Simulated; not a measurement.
System: ZrS₂, space group P-3m1 (No. 164).

Structure:
```yaml
crystal:
  lattice:
    - [-3.63000, 0.00000, 5.85000]
    - [-3.63000, 0.00000, -5.85000]
    - [3.63000, -6.28734, 0.00000]
  atoms:
    - { symbol: Zr, position: [0.50000, 0.50000, 0.50000] }
    - { symbol: Zr, position: [0.50000, 0.50000, 0.00000] }
    - { symbol: Zr, position: [0.00000, 0.00000, 0.50000] }
    - { symbol: Zr, position: [0.00000, 0.00000, 0.00000] }
    - { symbol: S, position: [0.45793, 0.20873, 0.16667] }
    - { symbol: S, position: [0.45793, 0.20873, 0.66667] }
    - { symbol: S, position: [0.95793, 0.70873, 0.16667] }
    - { symbol: S, position: [0.95793, 0.70873, 0.66667] }
    - { symbol: S, position: [0.54207, 0.79127, 0.33333] }
    - { symbol: S, position: [0.54207, 0.79127, 0.83333] }
    - { symbol: S, position: [0.04207, 0.29127, 0.33333] }
    - { symbol: S, position: [0.04207, 0.29127, 0.83333] }
```

Computed with an electronic-structure code: one atom of a crystal moved along a line, all else fixed, by plane-wave density functional theory with PAW datasets, free energies less that of the undisturbed cell; scalar-relativistic. Level: PBEsol, no spin polarisation.

- wave cutoff: 420 eV
- k mesh: 6×6×6
- occupations: Gaussian
- smearing width: 0.05 eV
- k shift: (0, 0, 0) (mesh steps)
- start: as given
- moved atom: 1
- direction: (0, 1, 0) (Cartesian unit vector)

The points at displacement −0.24, −0.12, 0.06, 0.18 and 0.3 follow from computed ones by symmetry.

What does the calculation give for the energy change and force along the direction (sum over moved atoms) against displacement? The displacement runs from −0.3 Å to 0.3 Å.

The energy rises on both sides of the starting structure, which is therefore the lowest of these points. The energy change is 0.5078 eV/cell at displacement −0.30 Å and 0.5078 eV/cell at 0.30 Å; the lowest computed point is at displacement 0.00 Å (0.0000 eV/cell), and no other minimum shows. The force along the direction (sum over moved atoms) falls from 3.65 eV/Å at displacement −0.30 Å to −3.65 eV/Å at 0.30 Å, and changes sign near 0.00 Å. The harmonic force constant k (E = k x²/2 near the start) is 10.3 eV/Å².

```csv
displacement (Å),energy change (eV/cell),force along the direction (sum over moved atoms) (eV/Å)
-0.30,0.5078,3.65
-0.24,0.3157,2.77
-0.18,0.1734,1.99
-0.12,0.0757,1.28
-0.06,0.0187,0.63
0.00,0.0000,0.00
0.06,0.0187,-0.63
0.09,0.0423,-0.95
0.12,0.0757,-1.28
0.15,0.1192,-1.63
0.18,0.1734,-1.99
0.21,0.2387,-2.37
0.24,0.3157,-2.77
0.27,0.4052,-3.20
0.30,0.5078,-3.65
```

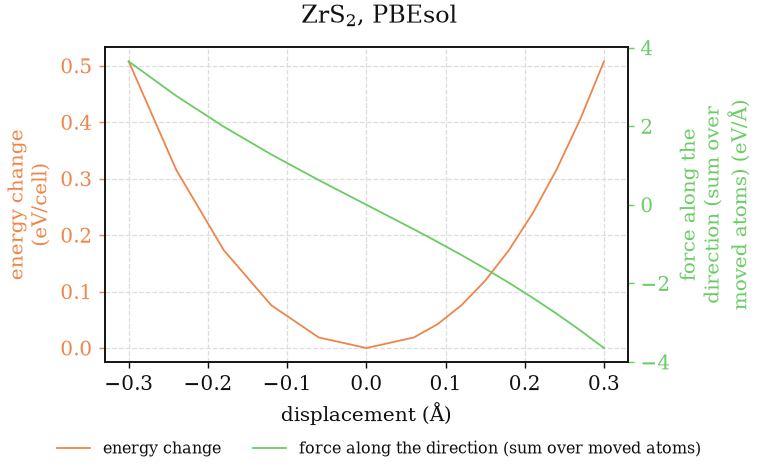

Keep in mind: reference crystal is not relaxed.

Run times: 10 of the runs behind this (PBEsol single point; inputs of 12 atoms) needed 25 to 37 s of wall time each (median 32 s), on 2 threads of Intel Xeon Platinum 8488C (Sapphire Rapids). Launch command: `dft run input.yaml --threads 2 --pin off --max-ram 5120MiB --backend cpu --events-out ev --progress --plain --runs-dir out`. The hosts were shared, so the times are rough. The program was a development build.
